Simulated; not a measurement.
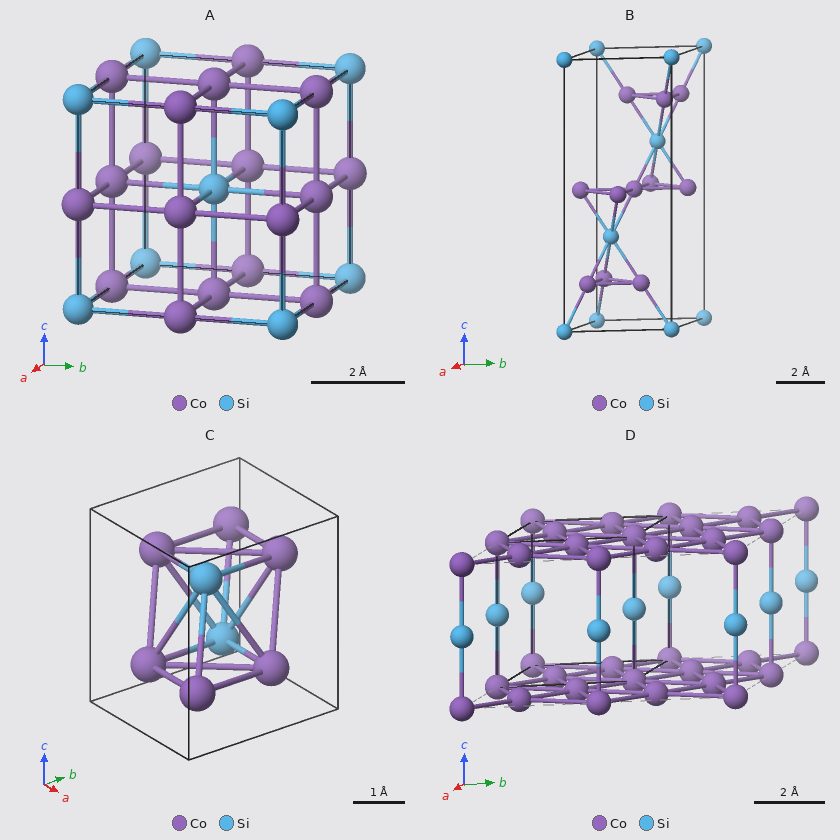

Four structures of Co3Si, each relaxed to rest (conventional cells in solid outline, small ones repeated, each panel with its own scale). Method: DFT PBE, scalar-relativistic, plane waves, PAW, with collinear spins.

### What are the structures shown?

A: 8 atoms a cell on a body-centred cubic lattice, Im-3m; B: 12 atoms a cell on a rhombohedral (trigonal R) lattice, R-3m; C: 8 atoms a cell on a primitive hexagonal lattice, P6_3/mmc; D: 4 atoms a cell on a primitive hexagonal lattice, P6/mmm.

### Rank them by energy, lowest first.

C, then A (+733 meV/atom), D (+862 meV/atom) and B (+1059 meV/atom), energies at zero smearing.

### Collect the results in a table.

| panel | structure | E − E(lowest) (meV/atom) | volume (Å³/atom) | gap (eV) |
| --- | --- | --- | --- | --- |
| C | P6_3/mmc | 0 | 10.7 | metal |
| A | Im-3m | 733 | 12.8 | metal |
| D | P6/mmm | 862 | 15.4 | metal |
| B | R-3m | 1059 | 17.7 | metal |

Some of these may be structure types tried for this composition rather than known phases, and the most stable form need not be among them. Gaps are taken on the k-mesh, the band path or extra points of each run.

Cost: 4 timed runs behind this (PBE cell relaxation; inputs of 4 to 8 atoms) took 1.8 to 9.2 min of wall time each, on one thread of Intel Xeon Platinum 8259CL (Skylake/Cascade Lake). Launch command: `dft run input.yaml --threads 1 --pin off --max-ram 2560MiB --backend cpu --events-out ev --progress --plain --runs-dir out`. The hosts were shared, so the times are rough. The program was a development build.
